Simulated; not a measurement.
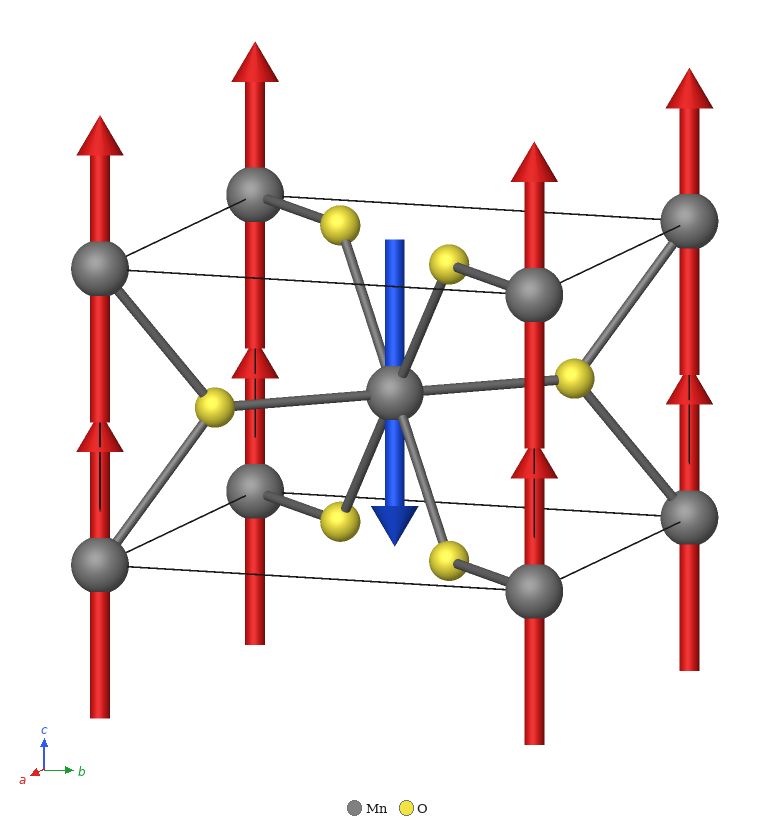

Crystal structure, ball-and-stick style, seen slightly off an axis. The lines enclose the simulation cell; boundary atoms appear with their images. Arrows are the site magnetic moments above 0.25 μB (those induced on non-metal atoms are left out); longer means larger, and red and blue are up and down (without spin-orbit coupling the axis itself is arbitrary).

This is the state reached for MnO2. Method: DFT r2SCAN, scalar-relativistic, plane waves, PAW; wavefunction cutoff 500 eV, 6×6×10 k-mesh, Gaussian smearing of 0.05 eV, collinear spins.

Q: What do the arrows say about the order?

A: Antiferromagnetic (within this cell). Site moments: 1 Mn +2.4 μB and 1 Mn −2.4 μB. The net spin moment of the whole cell is 0.0 μB.

Source of the structure: a structure as deposited in the Crystallography Open Database. It was relaxed at fixed volume with DFT r2SCAN, scalar-relativistic, plane waves, PAW.

Run time: the r2SCAN fixed-volume relaxation behind this (6 atoms in its input) took 35 s (wall time) on 4 threads of Arm Neoverse V2, with a peak memory of 0.74 GiB. The host was shared, so the time is rough. The program was a development build.
